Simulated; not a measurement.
Input

```
crystal:
  lattice:
    - [-5.7459815093, -5.7459815093, 5.7459815093]
    - [5.7459815093, 5.7459815093, 5.7459815093]
    - [-5.7459815093, 5.7459815093, -5.7459815093]
  atoms:
    - { symbol: Ga, position: [0.25, 0.5, 0.25] }
    - { symbol: Ga, position: [0.5, 0.5, 0.0] }
    - { symbol: Ga, position: [0.25, 0.75, 0.0] }
    - { symbol: Ga, position: [0.75, 0.5, 0.75] }
    - { symbol: Ga, position: [0.5, 0.75, 0.75] }
    - { symbol: Ga, position: [0.25, 0.0, 0.75] }
    - { symbol: Ga, position: [0.0, 0.5, 0.5] }
    - { symbol: Ga, position: [0.75, 0.75, 0.5] }
    - { symbol: Ga, position: [0.5, 0.0, 0.5] }
    - { symbol: Ga, position: [0.25, 0.25, 0.5] }
    - { symbol: Ga, position: [0.0, 0.75, 0.25] }
    - { symbol: Ga, position: [0.75, 0.0, 0.25] }
    - { symbol: Ga, position: [0.5, 0.25, 0.25] }
    - { symbol: Ga, position: [0.0, 0.0, 0.0] }
    - { symbol: Ga, position: [0.75, 0.25, 0.0] }
    - { symbol: Ga, position: [0.0, 0.25, 0.75] }
    - { symbol: As, position: [0.0, 0.25, 0.0] }
    - { symbol: As, position: [0.25, 0.25, 0.75] }
    - { symbol: As, position: [0.0, 0.5, 0.75] }
    - { symbol: As, position: [0.5, 0.25, 0.5] }
    - { symbol: As, position: [0.25, 0.5, 0.5] }
    - { symbol: As, position: [0.0, 0.75, 0.5] }
    - { symbol: As, position: [0.75, 0.25, 0.25] }
    - { symbol: As, position: [0.5, 0.5, 0.25] }
    - { symbol: As, position: [0.25, 0.75, 0.25] }
    - { symbol: As, position: [0.0, 0.0, 0.25] }
    - { symbol: As, position: [0.75, 0.5, 0.0] }
    - { symbol: As, position: [0.5, 0.75, 0.0] }
    - { symbol: As, position: [0.25, 0.0, 0.0] }
    - { symbol: As, position: [0.75, 0.75, 0.75] }
    - { symbol: As, position: [0.5, 0.0, 0.75] }
    - { symbol: As, position: [0.75, 0.0, 0.5] }
basis:
  ecutwfc: 420
  xc_grid: 2
kpoints:
  mp_grid: { grid: [3, 3, 3], shift: [0.0, 0.0, 0.0] }
hamiltonian:
  xc: pbe
scf:
  occupations: { method: gaussian, width: 0.05 }
output:
  forces: true
  stress: true
  eigenvalues: true
  write_density: true
  write_potential: true
  elf: true
  volumetric_format: npy
```

Launched as:

```sh
dft run input.yaml --threads 8 --pin off --max-ram 16384MiB --backend cpu --events-out ev --progress --plain --runs-dir out
```

Space group F-43m; a cell that goes back to a database of computed crystals (as listed there, or changed since), not necessarily the ambient phase.

Level of theory: DFT PBE, scalar-relativistic, plane waves, PAW.

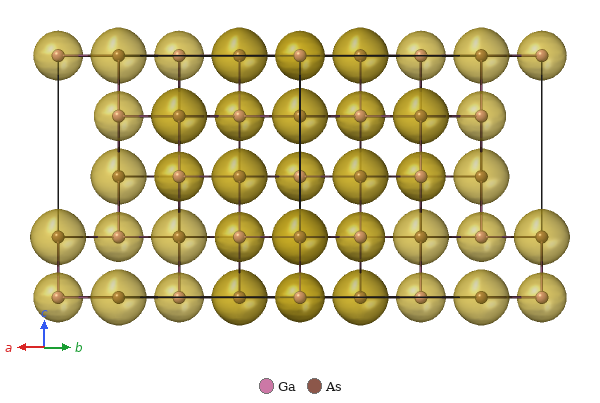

GaAs. Isosurface of the valence electron density at 0.6 e/Å³ (yellow), seen along [110]. Sticks mark near contacts.

In a PAW calculation such maps are meaningful between the atoms, not at the nuclei.

### What does this surface tell about the bonding?

At this value the density breaks into separate islands; it holds about 75 % of the electrons treated as valence (semicore included). It bridges none of the near contacts. It is pinched off along the shortest Ga–As (2.49 Å) contacts. On the grid the lowest density along these lines, outside the cores, is 0.44 e/Å³ (Ga–As, 2.49 Å).

Cost: the PBE single point behind this (32 atoms in its input) needed 39 s of wall time on 8 threads of Arm Neoverse N1, with a peak memory of 3.6 GiB. The host was shared with other jobs. The program was a development build.
